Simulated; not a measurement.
**What a change does: single-point calculation on SnO**

System: SnO (4 atoms in the cell).
Method of run 1: DFT PBEsol, scalar-relativistic, plane waves, PAW, no spin polarisation.

The structure derives from an entry of the Crystallography Open Database. Text and figures count atoms from 1; the logs count them from 0 in places.

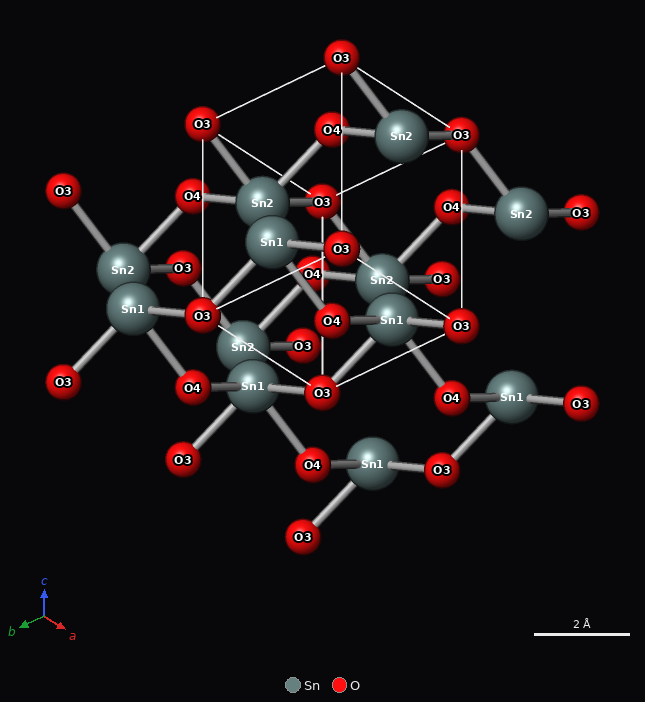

Figure 1. The structure as given in the input (ball-and-stick view of the cell of the calculation, repeated 2 × 2 × 1, seen at an oblique angle; atoms are numbered from 1 in the order of the input). Near neighbours in the crystal (not all of them lie inside the picture): Sn has 4 O at 2.20 Å; O has 4 Sn at 2.20 Å.

**Input file, run 1**
```yaml
crystal:
  lattice:
    - [3.90050982, 0.0, 0.0]
    - [0.0, 3.90050982, 0.0]
    - [0.0, 0.0, 4.88876076]
  atoms:
    - { symbol: Sn, position: [0.0, 0.5, 0.2092565434] }
    - { symbol: Sn, position: [0.5, 0.0, 0.7907434566] }
    - { symbol: O, position: [0.0, 0.0, 0.0] }
    - { symbol: O, position: [0.5, 0.5, 0.0] }
basis:
  ecutwfc: 420
kpoints:
  mp_grid: { grid: [12, 12, 10] }
hamiltonian:
  xc: pbesol
scf:
  occupations: { method: gaussian, width: 0.1 }
output:
  forces: true
  stress: true
  eigenvalues: true
```

Launched with:
```bash
dft run input.yaml --threads 1 --pin off --max-ram 1331MiB --backend cpu --events-out ev --progress --plain --runs-dir out
```

Hardware: 1 thread of an x86-64 CPU, shared host.

**Output, shortened to warnings, some set-up lines, iterations and results (run 1)**
```
Basis set: ecut = 420 eV, 1465 PW (Γ), exchange–correlation on 54×54×72 points (8 copies of the dense FFT grid, shifted against one another)
Symmetry: 16 space group operations
k-points: 168 of 1440
Initial density: superposition of atomic densities (neutral atoms: chi_scale 0, normalization atom), corrected by the library's trained network
[...]
SCF iter   1: F=—  HF=-13021.201255 eV  |F-HF|=—  |Δ(HF+E_count)|=         —  Δρ=1.22e-2  dr2=9.03e-2  ethr=1.77e-3  ⟨swp⟩=5.8  Hψ=17769  notcnv=0
SCF iter   2: F=—  HF=-13021.182670 eV  |F-HF|=—  |Δ(HF+E_count)|=   1.86e-2  Δρ=4.03e-3  dr2=1.11e-2  ethr=2.26e-4  ⟨swp⟩=2.0  Hψ=7447  notcnv=0
SCF iter   3: F=—  HF=-13021.180435 eV  |F-HF|=—  |Δ(HF+E_count)|=   2.23e-3  Δρ=1.01e-3  dr2=7.06e-4  ethr=2.76e-5  ⟨swp⟩=2.0  Hψ=5339  notcnv=0
SCF iter   4: F=—  HF=-13021.180560 eV  |F-HF|=—  |Δ(HF+E_count)|=   1.25e-4  Δρ=2.45e-4  dr2=4.12e-5  ethr=1.77e-6  ⟨swp⟩=2.2  Hψ=7209  notcnv=0
SCF iter   5: F=—  HF=-13021.180582 eV  |F-HF|=—  |Δ(HF+E_count)|=   2.15e-5  Δρ=4.13e-5  dr2=1.70e-6  ethr=1.03e-7  ⟨swp⟩=2.0  Hψ=5344  notcnv=0
SCF iter   6: F=-13021.180583 eV  HF=-13021.180583 eV  |F-HF|=4.84e-8  |Δ(HF+E_count)|=   1.24e-6  Δρ=1.02e-5  dr2=7.70e-8  ethr=2.50e-10  ⟨swp⟩=4.4  Hψ=18440  notcnv=0
SCF 1 converged in 6 iterations: F = -13021.180583 eV  dr2 = 7.70e-8
SCF converged after 6 iterations
Free energy (F): -13021.180583 eV
Harris-Foulkes:  -13021.180583 eV  (|F-HF|=4.84e-8)
Internal energy: -13021.180583 eV  (E = F + TS)
E sigma→0 (E₀):  -13021.180583 eV
Fermi energy:    9.278281 eV
--- Per-component energies (eV) ---
  E_band       = -223.209889
  E_kinetic    = 724.965238
  E_local      = -2979.667885  (includes V_loc(G=0)·N_el)
  E_nonlocal   = 36.349333
  E_hartree    = 1578.145182
  E_xc         = -904.785444
  E_vxc        = -381.394476  (∫ρ·V_xc dr)
  E_paw        = -8434.510464  (= ΣΔE_a)
  E_vpaw       = -779.758950  (= ΣTr[D̂ρ^β])
  E_aug_tail   = 0.004808  (compensation charges beyond the density's cutoff)
  E_ewald      = -3042.321606
  E_core_change = 0.640255  (= ΣΔE_core)
  E_smearing   = -0.000000  (= −TS)
  E_closure    = 0.000000  (closes the sum)
  Σ components = -13021.180583   (vs F -13021.180583, Δ=0.00e0)
--- Forces (eV/Å), atoms counted from 1 ---
  atom   1  Sn     0.00000000     0.00000000     1.75151492
  atom   2  Sn     0.00000000     0.00000000    -1.75151492
  atom   3  O     -0.00000000     0.00000000    -0.00000000
  atom   4  O      0.00000000     0.00000000    -0.00000000
  max |Σ_I F_I| component: 1.67e-16 eV/Å
--- Stress (GPa, compression-positive) ---
        1.621539       0.000000       0.000000
        0.000000       1.621539       0.000000
        0.000000       0.000000       5.348769
  P = ⅓ Tr σ = 2.8639 GPa (28.639 kbar)
```

The input of run 2 differs as follows (lines with − go, lines with + come):
```diff
-    - [3.90050982, 0.0, 0.0]
-    - [0.0, 3.90050982, 0.0]
-    - [0.0, 0.0, 4.88876076]
+    - [3.80861548, 0.0, 0.0]
+    - [0.0, 3.80861548, 0.0]
+    - [0.0, 0.0, 4.98949464]
-    - { symbol: Sn, position: [0.0, 0.5, 0.2092565434] }
-    - { symbol: Sn, position: [0.5, 0.0, 0.7907434566] }
+    - { symbol: Sn, position: [0.0, 0.5, 0.229726963] }
+    - { symbol: Sn, position: [0.5, 0.0, 0.770273037] }
-  xc: pbesol
+  xc: pbe
```

Predict how the results change.

The total energies belong to different methods, so their difference says nothing on which is more stable or more accurate. The gap on the mesh goes from 0.99 to 0.31 eV. The pressure goes from 2.86 to 3.92 GPa. The largest force goes from 1.752 to 0.548 eV/Å. The volume per atom goes from 18.59 to 18.09 Å³. The functional changes from PBEsol to PBE. The SCF takes 7 iterations against 6. The plane waves at Γ go from 1465 to 1401.

**Output, shortened to warnings, some set-up lines, iterations and results (run 2)**
```
Basis set: ecut = 420 eV, 1401 PW (Γ), exchange–correlation on 54×54×72 points (8 copies of the dense FFT grid, shifted against one another)
Symmetry: 16 space group operations
k-points: 168 of 1440
Initial density: superposition of atomic densities (neutral atoms: chi_scale 0, normalization atom), corrected by the library's trained network
[...]
SCF iter   1: F=—  HF=-13183.366939 eV  |F-HF|=—  |Δ(HF+E_count)|=         —  Δρ=1.44e-3  dr2=1.33e-3  ethr=1.77e-3  ⟨swp⟩=5.8  Hψ=18262  notcnv=0
SCF iter   2: F=—  HF=-13183.367009 eV  |F-HF|=—  |Δ(HF+E_count)|=   7.02e-5  Δρ=9.20e-4  dr2=3.59e-4  ethr=3.31e-6  ⟨swp⟩=2.3  Hψ=8794  notcnv=0
SCF iter   3: F=—  HF=-13183.367404 eV  |F-HF|=—  |Δ(HF+E_count)|=   3.94e-4  Δρ=3.62e-4  dr2=9.12e-5  ethr=8.98e-7  ⟨swp⟩=3.0  Hψ=7412  notcnv=0
SCF iter   4: F=—  HF=-13183.367412 eV  |F-HF|=—  |Δ(HF+E_count)|=   7.83e-6  Δρ=1.00e-4  dr2=9.33e-6  ethr=2.28e-7  ⟨swp⟩=2.0  Hψ=5443  notcnv=0
SCF iter   5: F=—  HF=-13183.367413 eV  |F-HF|=—  |Δ(HF+E_count)|=   1.21e-6  Δρ=4.59e-5  dr2=1.38e-6  ethr=2.33e-8  ⟨swp⟩=2.0  Hψ=7213  notcnv=0
SCF iter   6: F=—  HF=-13183.367413 eV  |F-HF|=—  |Δ(HF+E_count)|=   3.42e-7  Δρ=1.69e-5  dr2=2.10e-7  ethr=3.45e-9  ⟨swp⟩=3.0  Hψ=7219  notcnv=0
SCF iter   7: F=-13183.367413 eV  HF=-13183.367413 eV  |F-HF|=7.37e-9  |Δ(HF+E_count)|=   1.11e-7  Δρ=3.01e-6  dr2=6.73e-9  ethr=2.50e-10  ⟨swp⟩=5.8  Hψ=16267  notcnv=0
SCF 1 converged in 7 iterations: F = -13183.367413 eV  dr2 = 6.73e-9
SCF converged after 7 iterations
Free energy (F): -13183.367413 eV
Harris-Foulkes:  -13183.367413 eV  (|F-HF|=7.37e-9)
Internal energy: -13183.367384 eV  (E = F + TS)
E sigma→0 (E₀):  -13183.367398 eV
Entropy (-TS):   -0.000030 eV (-0.007 meV/atom)
Fermi energy:    9.714864 eV
--- Per-component energies (eV) ---
  E_band       = -201.347475
  E_kinetic    = 724.699492
  E_local      = -2815.738835  (includes V_loc(G=0)·N_el)
  E_nonlocal   = 32.152995
  E_hartree    = 1510.190343
  E_xc         = -913.138809
  E_vxc        = -380.840592  (∫ρ·V_xc dr)
  E_paw        = -8589.054118  (= ΣΔE_a)
  E_vpaw       = -782.007290  (= ΣTr[D̂ρ^β])
  E_aug_tail   = 0.004856  (compensation charges beyond the density's cutoff)
  E_ewald      = -3132.483308
  E_smearing   = -0.000030  (= −TS)
  E_closure    = 0.000000  (closes the sum)
  Σ components = -13183.367413   (vs F -13183.367413, Δ=0.00e0)
--- Forces (eV/Å), atoms counted from 1 ---
  atom   1  Sn     0.00000000     0.00000000     0.54827073
  atom   2  Sn     0.00000000     0.00000000    -0.54827073
  atom   3  O      0.00000000     0.00000000    -0.00000000
  atom   4  O      0.00000000     0.00000000     0.00000000
  max |Σ_I F_I| component: 5.55e-17 eV/Å
--- Stress (GPa, compression-positive) ---
        4.318073       0.000000       0.000000
        0.000000       4.318073       0.000000
        0.000000       0.000000       3.111555
  P = ⅓ Tr σ = 3.9159 GPa (39.159 kbar)
```

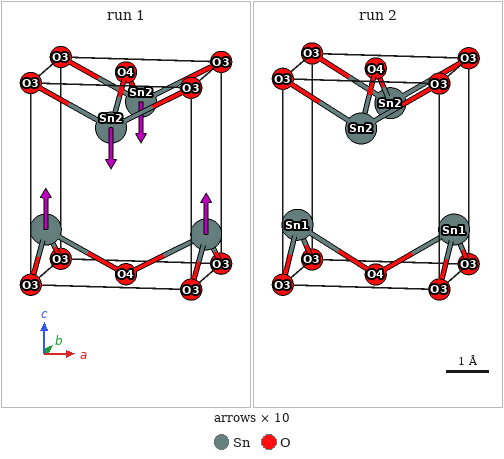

Figure 2. The two input geometries at one scale (ball-and-stick view of the cell of the calculation, seen slightly off an axis). The pink arrows on the first give the shifts of the atoms relative to the cell, magnified 10 times. The largest moves relative to the cell, 0.10 Å, are those of Sn1 and Sn2. O stays in place. The drawn cell changes as follows: a = b 3.901 → 3.809 Å (−2.4 %), c 4.889 → 4.989 Å (+2.1 %); the volume changes by −2.7 %. Among the contacts that change: Sn1–O3 2.202 → 2.223 Å.

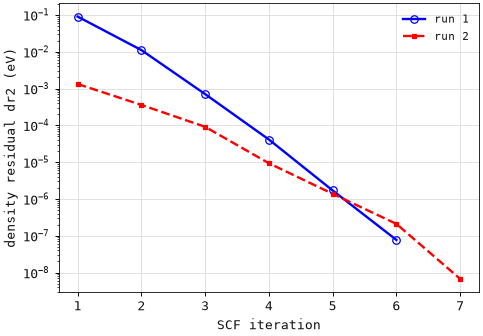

Figure 3. Convergence of the two runs: density residual dr2 against the SCF iteration. Run 1 takes 6 iterations in all, and run 2 takes 7.

**The two runs side by side**

```csv
quantity,run 1,run 2
outcome,converged,converged
free energy per atom (eV),−3255.2951,−3295.8419
gap on the mesh (eV),0.99,0.31
pressure (GPa),2.86,3.92
volume per atom (Å³),18.59,18.09
largest force (eV/Å),1.752,0.548
SCF iterations,6,7
irreducible k-points,168,168
plane waves at Γ,1465,1401
wall time (shared host),26 s,31 s
```
